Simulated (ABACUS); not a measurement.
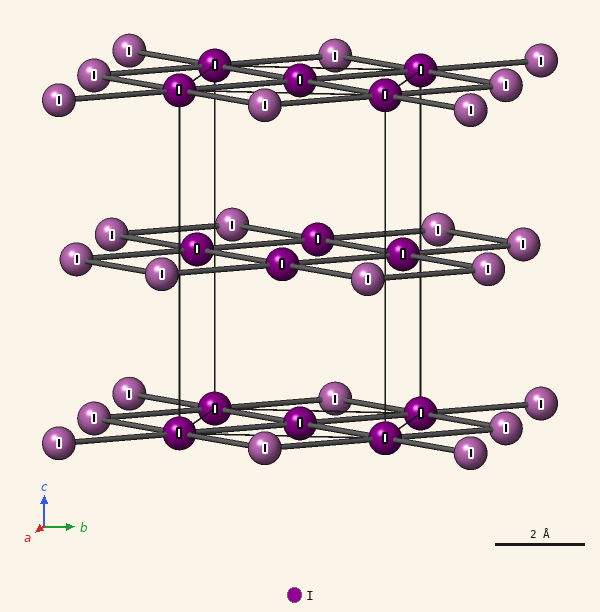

The input geometry (ball-and-stick view of the cell 4 times as large as that of the calculation, set on its symmetry axes, seen slightly off an axis; neighbours outside the cell are drawn fainter). Near neighbours in the crystal (not all of them lie inside the picture): I has 4 I at 3.23 Å.

# Electronic-structure run of I

I (Fmmm, 1 atom in the cell), computed with Kohn-Sham DFT of a periodic cell, PW91, unnamed-code NC PBE, no spin polarisation (ABACUS 3.10.1).

The structure derives from a Materials Project entry. It belongs to a series of runs on one base structure; here: bands on the converged density.

## Log
```
ABACUS v3.10.1

               Atomic-orbital Based Ab-initio Computation at UStc

 ------------------------------------------------------------------------------------

 READING GENERAL INFORMATION
                           global_out_dir = OUT.I/
                           global_in_card = INPUT
                               pseudo_dir = ./
                              orbital_dir =
                                    DSIZE = 4
                                    GSIZE = 1

 READING UNITCELL INFORMATION
                                    ntype = 1
                  lattice constant (Bohr) = 1.88973
              lattice constant (Angstrom) = 1

 READING ATOM TYPE 1
                               atom label = I
                      L=0, number of zeta = 1
                      L=1, number of zeta = 1
                      L=2, number of zeta = 1
             number of atom for this type = 1

                        TOTAL ATOM NUMBER = 1
DIRECT COORDINATES
    atom                   x                   y                   z     mag                  vx                  vy                  vz
taud_I1            0.0000000000        0.0000000000        0.0000000000  0.0000        0.0000000000        0.0000000000        0.0000000000

                          Volume (Bohr^3) = 273.663
                             Volume (A^3) = 40.5526

 Lattice vectors: (Cartesian coordinate: in unit of a_0)
                   +0             +2.3656            +3.90984
             +2.19225                  +0            +3.90984
             +2.19225             +2.3656                  +0
 Reciprocal vectors: (Cartesian coordinate: in unit of 2 pi/a_0)
            -0.228077           +0.211363           +0.127882
            +0.228077           -0.211363           +0.127882
            +0.228077           +0.211363           -0.127882
 The esolver type has been set to : ksdft_pw

                PAO radial cut off (Bohr) = 10

 Read in pseudopotential file is I.upf
                     pseudopotential type = NC
          exchange-correlation functional = PBE
                 nonlocal core correction = 1
                        valence electrons = 7
                                     lmax = 3
                           number of zeta = 2
                     number of projectors = 8
                           L of projector = 0
                           L of projector = 0
                           L of projector = 1
                           L of projector = 1
                           L of projector = 2
                           L of projector = 2
                           L of projector = 3
                           L of projector = 3
 XC functional updated to : GGA_X_PW91+GGA_C_PW91
          exchange-correlation functional = GGA_X_PW91+GGA_C_PW91
     initial pseudo atomic orbital number = 4

 SETUP THE ELECTRONS NUMBER
             electron number of element I = 7
       total electron number of element I = 7
            AUTOSET number of electrons:  = 7
                           occupied bands = 4
                                   NBANDS = 14
                                   NLOCAL = 9

 SETUP THE PLANE WAVE BASIS
 energy cutoff for charge/potential (unit:Ry) = 284
            fft grid for charge/potential = [ 48, 45, 36 ]
                        fft grid division = [ 1, 1, 1 ]
        big fft grid for charge/potential = [ 48, 45, 36 ]
                                     nbxx = 77760
                                     nrxx = 77760

 SETUP PLANE WAVES FOR CHARGE/POTENTIAL
                    number of plane waves = 22087
                         number of sticks = 1099

 PARALLEL PW FOR CHARGE/POTENTIAL
     PROC   COLUMNS(POT)             PW
        1           1099          22087
 --------------- sum -------------------
        1           1099          22087
                            number of |g| = 3003
                                  max |g| = 25.681
                                  min |g| = 0

----------- Double Check Mixing Parameters Begin ------------
mixing_type: broyden
mixing_beta: 0.7
mixing_gg0: 1
mixing_gg0_min: 0.1
mixing_ndim: 8
----------- Double Check Mixing Parameters End ------------

 SETUP K-POINTS
                                    nspin = 1
                                   nkstot = 135
K-POINTS DIRECT COORDINATES
 KPOINTS    DIRECT_X    DIRECT_Y    DIRECT_Z  WEIGHT
       1  0.00000000  0.00000000  0.00000000  1.0000
       2  0.05000000  0.00000000  0.05000000  1.0000
       3  0.10000000  0.00000000  0.10000000  1.0000
       4  0.15000000  0.00000000  0.15000000  1.0000
       5  0.20000000  0.00000000  0.20000000  1.0000
       6  0.25000000  0.00000000  0.25000000  1.0000
       7  0.30000000  0.00000000  0.30000000  1.0000
       8  0.35000000  0.00000000  0.35000000  1.0000
       9  0.40000000  0.00000000  0.40000000  1.0000
      10  0.45000000  0.00000000  0.45000000  1.0000
      11  0.50000000  0.00000000  0.50000000  1.0000
      12  0.50000000  0.01138942  0.51138942  1.0000
      13  0.50000000  0.02277885  0.52277885  1.0000
      14  0.50000000  0.03416827  0.53416827  1.0000
      15  0.50000000  0.04555770  0.54555770  1.0000
      16  0.50000000  0.05694712  0.55694712  1.0000
      17  0.50000000  0.06833654  0.56833654  1.0000
      18  0.50000000  0.07972597  0.57972597  1.0000
      19  0.50000000  0.09111539  0.59111539  1.0000
      20  0.50000000  0.10250482  0.60250482  1.0000
      21  0.50000000  0.11389424  0.61389424  1.0000
      22  0.45504161  0.15250482  0.60754643  1.0000
      23  0.41008323  0.19111539  0.60119862  1.0000
      24  0.36512484  0.22972597  0.59485081  1.0000
      25  0.32016646  0.26833654  0.58850300  1.0000
      26  0.27520807  0.30694712  0.58215519  1.0000
      27  0.23024968  0.34555770  0.57580738  1.0000
      28  0.18529130  0.38416827  0.56945957  1.0000
      29  0.14033291  0.42277885  0.56311176  1.0000
      30  0.09537453  0.46138942  0.55676395  1.0000
[... 105 further k points ...]

           k-point number in this process = 34
       minimum distributed K point number = 33

[... K-POINTS CARTESIAN COORDINATES: 34 rows ...]

[... K-POINTS DIRECT COORDINATES: 34 rows ...]

 SETUP PLANE WAVES FOR WAVE FUNCTIONS
     energy cutoff for wavefunc (unit:Ry) = 71
              fft grid for wave functions = [ 48, 45, 36 ]
                    number of plane waves = 3561
                         number of sticks = 323

 PARALLEL PW FOR WAVE FUNCTIONS
     PROC   COLUMNS(POT)             PW
        1            323           3561
 --------------- sum -------------------
        1            323           3561

 SETUP NONLOCAL PSEUDOPOTENTIALS IN PLANE WAVE BASIS
 I non-local projectors:
 projector 1 L=0
 projector 2 L=0
 projector 3 L=1
 projector 4 L=1
 projector 5 L=2
 projector 6 L=2
 projector 7 L=3
 projector 8 L=3
      TOTAL NUMBER OF NONLOCAL PROJECTORS = 32

 Init Non-Local PseudoPotential table :
 Init Non-Local-Pseudopotential done.

                                     npwx = 2779

 Make real space PAO into reciprocal space.
       max mesh points in Pseudopotential = 1001
     dq(describe PAO in reciprocal space) = 0.01
                                    max q = 1015

 number of pseudo atomic orbitals for I is 2
WARNING: norm of atomic wavefunction # 2 of atomic type I is 0.999992, renormalized

 -------------------------------------------
 NONSELF-CONSISTENT
 -------------------------------------------
                                 init_chg = file
 try to read charge from file
 Read in the charge density: OUT.I//I-CHARGE-DENSITY.restart

 PW ALGORITHM --------------- ION=   1  ELEC=   1--------------------------------
 k(1/135) Iter steps (avg)=21 threshold=1e-07
 k(2/135) Iter steps (avg)=23 threshold=1e-07
 k(3/135) Iter steps (avg)=32 threshold=1e-07
 k(4/135) Iter steps (avg)=29 threshold=1e-07
 k(5/135) Iter steps (avg)=26 threshold=1e-07
 k(6/135) Iter steps (avg)=28 threshold=1e-07
 k(7/135) Iter steps (avg)=38 threshold=1e-07
 k(8/135) Iter steps (avg)=27 threshold=1e-07
 k(9/135) Iter steps (avg)=24 threshold=1e-07
 k(10/135) Iter steps (avg)=22 threshold=1e-07
 k(11/135) Iter steps (avg)=23 threshold=1e-07
 k(12/135) Iter steps (avg)=20 threshold=1e-07
 k(13/135) Iter steps (avg)=22 threshold=1e-07
 k(14/135) Iter steps (avg)=22 threshold=1e-07
 k(15/135) Iter steps (avg)=18 threshold=1e-07
 k(16/135) Iter steps (avg)=19 threshold=1e-07
 k(17/135) Iter steps (avg)=19 threshold=1e-07
 k(18/135) Iter steps (avg)=21 threshold=1e-07
 k(19/135) Iter steps (avg)=19 threshold=1e-07
 k(20/135) Iter steps (avg)=20 threshold=1e-07
 k(21/135) Iter steps (avg)=22 threshold=1e-07
 k(22/135) Iter steps (avg)=28 threshold=1e-07
 k(23/135) Iter steps (avg)=19 threshold=1e-07
 k(24/135) Iter steps (avg)=27 threshold=1e-07
 k(25/135) Iter steps (avg)=33 threshold=1e-07
 k(26/135) Iter steps (avg)=39 threshold=1e-07
 k(27/135) Iter steps (avg)=50 threshold=1e-07
 k(28/135) Iter steps (avg)=27 threshold=1e-07
 k(29/135) Iter steps (avg)=21 threshold=1e-07
 k(30/135) Iter steps (avg)=21 threshold=1e-07
 k(31/135) Iter steps (avg)=24 threshold=1e-07
 k(32/135) Iter steps (avg)=28 threshold=1e-07
 k(33/135) Iter steps (avg)=28 threshold=1e-07
 k(34/135) Iter steps (avg)=30 threshold=1e-07
[... levels at 34 k points of this process ...]

 Density error is 0.00000000000
                          Error Threshold = 1.00000000000e-07
----------------------------------------------------------
     Energy           Rydberg                 eV
----------------------------------------------------------
 E_KohnSham     -25.9074085571       -352.4883767901
 E_KS(sigma->0) -25.9070734598       -352.4838175579
 E_Harris       -25.9074085571       -352.4883767901
 E_band         -0.7658378126        -10.4197579952
 E_one_elec     0.8745017428         11.8982066123
 E_Hartree      2.3496986609         31.9692903709
 E_xc           -7.9278758954        -107.8642852148
 E_Ewald        -21.2030628707       -288.4824700941
 E_entropy(-TS) -0.0006701945        -0.0091184644
 E_descf        0.0000000000         0.0000000000
 E_exx          0.0000000000         0.0000000000
 E_Fermi        0.2519428639         3.4278585198
----------------------------------------------------------

 charge density convergence is achieved
 final etot is -352.48837679 eV
 EFERMI = 3.4278585198 eV

 STATE ENERGY(eV) AND OCCUPATIONS    NSPIN == 1
 1/34 kpoint (Cartesian) = 0.0000 0.0000 0.0000 (2779 pws)
       1       -9.98814      0.0148148
       2        1.97843      0.0148148
       3        4.66764    2.52380e-13
       4        4.96045    7.22353e-16
       5        8.43082    5.19464e-46
       6        11.5179    7.97199e-73
       7        12.1922    1.10724e-78
       8        16.2223        0.00000
       9        16.2357        0.00000
      10        16.5531        0.00000
      11        17.0071        0.00000
      12        20.8256        0.00000
      13        22.0303        0.00000
      14        23.7072        0.00000

 2/34 kpoint (Cartesian) = 0.0000 0.021136 0.0000 (2776 pws)
       1       -9.93974      0.0148148
       2        2.01393      0.0148148
       3        4.46395    1.48369e-11
       4        4.73137    7.05516e-14
       5        8.52238    8.32246e-47
       6        11.8339    1.43589e-75
       7        12.4854    3.14970e-81
       8        15.2600        0.00000
       9        15.4179        0.00000
      10        17.6640        0.00000
      11        17.9159        0.00000
      12        19.3793        0.00000
      13        23.3360        0.00000
      14        23.7732        0.00000

 3/34 kpoint (Cartesian) = 0.0000 0.042273 0.0000 (2760 pws)
       1       -9.79607      0.0148148
       2        2.11754      0.0148148
       3        3.94823    4.47506e-07
       4        4.15559    7.07452e-09
       5        8.75960    7.24014e-49
       6        12.6853    5.77995e-83
       7        13.2586    6.04901e-88
       8        14.2916        0.00000
       9        14.4260        0.00000
      10        17.5268        0.00000
      11        19.0364        0.00000
      12        19.2181        0.00000
      13        23.9665        0.00000
      14        24.6801        0.00000

 4/34 kpoint (Cartesian) = 0.0000 0.063409 0.0000 (2760 pws)
       1       -9.56195      0.0148148
       2        2.28047      0.0148148
       3        3.29047      0.0139227
       4        3.41713     0.00819934
       5        9.09853    8.23882e-52
       6        13.4860        0.00000
       7        13.5285        0.00000
       8        13.8986        0.00000
       9        14.0788        0.00000
      10        16.0748        0.00000
      11        20.5081        0.00000
      12        20.6206        0.00000
      13        23.8381        0.00000
      14        24.2682        0.00000

 5/34 kpoint (Cartesian) = 0.0000 0.084545 0.0000 (2768 pws)
       1       -9.24634      0.0148148
       2        2.48784      0.0148148
       3        2.61283      0.0148148
       4        2.63503      0.0148148
       5        9.51583    1.95554e-55
       6        12.7432    1.81460e-83
       7        12.8637    1.62900e-84
       8        13.4309        0.00000
       9        15.3453        0.00000
      10        16.4940        0.00000
      11        22.0269        0.00000
      12        22.0845        0.00000
      13        22.2321        0.00000
      14        23.9678        0.00000

 6/34 kpoint (Cartesian) = 0.0000 0.10568 0.0000 (2772 pws)
       1       -8.86387      0.0148148
       2        1.86983      0.0148148
       3        1.98340      0.0148148
       4        2.71900      0.0148148
       5        9.93587    4.39327e-59
       6        12.0752    1.15138e-77
       7        12.1812    1.38200e-78
       8        12.4455    6.98484e-81
       9        16.9459        0.00000
      10        17.9140        0.00000
      11        20.5897        0.00000
      12        22.6473        0.00000
      13        23.5165        0.00000
      14        23.5671        0.00000

[... levels at 28 further k points ...]

 --------------------------------------------
 !FINAL_ETOT_IS -352.4883767900752 eV
 --------------------------------------------

 Output bands in file: OUT.I/BANDS_1.dat
```

## Standard output
```
ABACUS
v3.10.1

               Atomic-orbital Based Ab-initio Computation at UStc

 dft_functional readin is: GGA_X_PW91+GGA_C_PW91
 dft_functional in pseudopot file is: PBE
 Please make sure this is what you need
 UNIFORM GRID DIM        : 48 * 45 * 36
 UNIFORM GRID DIM(BIG)   : 48 * 45 * 36
func,idGGA_X_PW91 109
func,idGGA_C_PW91 134
 ---------------------------------------------------------
 ---------------------------------------------------------
 SPIN    KPOINTS         PROCESSORS  THREADS
 1       135             4           4
 ---------------------------------------------------------
 Use plane wave basis
 ---------------------------------------------------------
 ELEMENT NATOM       XC
 I       1
 ---------------------------------------------------------
 Initial plane wave basis and FFT box
 ---------------------------------------------------------
 -------------------------------------------
 NONSELF-CONSISTENT :
 -------------------------------------------
 START CHARGE      : file
 ITER       ETOT/eV          EDIFF/eV         DRHO     TIME/s
 DA1     -3.52488377e+02   0.00000000e+00   0.0000e+00   4.83
```

This output came from the following input.

## Input
```
INPUT_PARAMETERS
suffix              I
calculation         nscf
basis_type          pw
pseudo_dir          ./
symmetry            -1
dft_functional      GGA_X_PW91+GGA_C_PW91
ecutwfc             71.0
pseudo_rcut         10
nspin               1
nbands              14
ks_solver           dav
smearing_method     fd
smearing_sigma      0.00367493
scf_thr             1e-08
scf_nmax            100
mixing_type         broyden
mixing_beta         0.7
init_chg            file
pw_diag_thr         1e-07
out_band            1
kpar                4
```

## File STRU
```
ATOMIC_SPECIES
I 126.9045 I.upf

LATTICE_CONSTANT
1.8897261246

LATTICE_VECTORS
0.0000000000 2.3656004428 3.9098401324
2.1922454667 0.0000000000 3.9098401324
2.1922454667 2.3656004428 0.0000000000

ATOMIC_POSITIONS
Direct

I
0.0
1
0.0000000000 0.0000000000 0.0000000000 1 1 1
```

## File KPT
```
K_POINTS
18
Line
0.00000000 0.00000000 0.00000000 10 // G
0.50000000 0.00000000 0.50000000 10 // Y
0.50000000 0.11389424 0.61389424 10 // C
0.05041614 0.50000000 0.55041614 10 // D
0.00000000 0.50000000 0.50000000 10 // X
0.00000000 0.00000000 0.00000000 10 // G
0.50000000 0.50000000 0.00000000 10 // Z
0.94958386 0.50000000 0.44958386 10 // D1
0.86227752 0.36227752 0.50000000 10 // H
0.50000000 0.11389424 0.61389424 1 // C
0.50000000 0.88610576 0.38610576 10 // C1
0.50000000 0.50000000 0.00000000 1 // Z
0.00000000 0.50000000 0.50000000 10 // X
0.13772248 0.63772248 0.50000000 1 // H1
0.86227752 0.36227752 0.50000000 10 // H
0.50000000 0.00000000 0.50000000 1 // Y
0.50000000 0.50000000 0.50000000 10 // L
0.00000000 0.00000000 0.00000000 1 // G
```

Launch command:
```bash
OMP_NUM_THREADS=1 mpirun -np 4 abacus > log
```

## Results in brief

```json
{"quantity": "outcome", "value": "converged"}
{"quantity": "space group (tolerance 0.01 Å)", "value": "Fmmm (69)"}
{"quantity": "electrons treated", "value": "7"}
{"quantity": "Fermi energy of the self-consistent step", "value": "3.807 eV"}
{"quantity": "hardware", "value": "4 threads of AMD EPYC (Zen 5), 16 GiB of memory available, shared host"}
{"quantity": "wall time", "value": "5.2 s (CPU time 21 s)"}
{"quantity": "peak memory", "value": "0.4 GiB"}
```

## Notes

The cell holds an odd number of electrons but the run has no spin polarisation.
